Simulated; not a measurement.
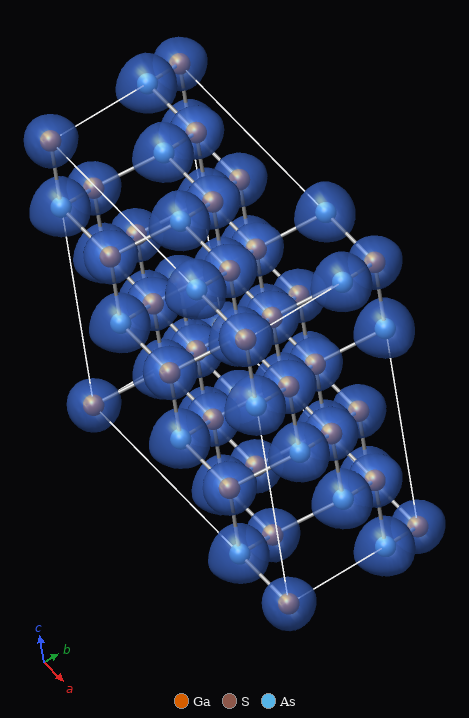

Figure 1: Ga₁₆As₁₅S (cell with a defect). Isosurface of the valence pseudo-density at 0.6 e/Å³ (blue), seen slightly off an axis. Sticks mark near contacts.

The program warned that a starting moment wasn't kept; spin-polarised, but the moments vanished.

Method: DFT PBEsol, scalar-relativistic, plane waves, PAW.

Core electrons are frozen (PAW), and the valence fields are smoothed inside the atomic spheres.

```
Ga S As
1.0
    -5.65795    5.65795   -5.65795
     5.65795    5.65795    5.65795
     5.65795   -5.65795   -5.65795
Ga S As
16 1 15
Direct
  0.25016 0.74975 0.00163
  0.99938 0.99998 0.00045
  0.50182 0.74942 0.74974
  0.75133 0.25086 0.00111
  0.25018 0.00077 0.74999
  0.50048 0.49891 0.00034
  0.00013 0.24846 0.74991
  0.74937 0.74987 0.50010
  0.50043 0.99990 0.49930
  0.74930 0.49940 0.74986
  0.00018 0.74965 0.24890
  0.25035 0.24869 0.50021
  0.99902 0.49827 0.49867
  0.75119 0.00040 0.25082
  0.50137 0.25073 0.25116
  0.25029 0.49937 0.24879
  0.25048 0.74958 0.75024
  0.99977 0.99774 0.75027
  0.49823 0.74960 0.49921
  0.75037 0.24964 0.75010
  0.25020 0.99757 0.49941
  0.49855 0.49908 0.75023
  0.00205 0.25085 0.50183
  0.75043 0.74972 0.25018
  0.50095 0.00024 0.24879
  0.75178 0.50176 0.50198
  0.99949 0.74964 0.99796
  0.25048 0.24968 0.25034
  0.00239 0.50169 0.25144
  0.74876 0.00026 0.00047
  0.50077 0.24828 0.00054
  0.25019 0.49900 0.99788
```

Question: Which contacts does the surface bridge?

Answer: At this value the density breaks into separate islands; it holds about 75 % of the electrons treated as valence (semicore included). It bridges none of the near contacts. It is pinched off along the shortest Ga–As (2.44 Å) and Ga–S (2.46 Å) contacts. On the grid the lowest density along these lines, outside the cores, is 0.45 e/Å³ (Ga–As, 2.44 Å) and 0.41 e/Å³ (Ga–S, 2.46 Å).

Question: Metal or insulator at this level of theory?

Answer: It has no gap at the Fermi level in this calculation.

The PBEsol relaxation behind this (32 atoms in its input) took 26 min on 4 threads of Arm Neoverse V2, with a peak memory of 5.9 GiB. Launch command: `dft run input.yaml --threads 4 --pin off --max-ram 8192MiB --backend cpu --events-out ev --progress --plain --runs-dir out`. The host was shared with other jobs. The program was a development build.
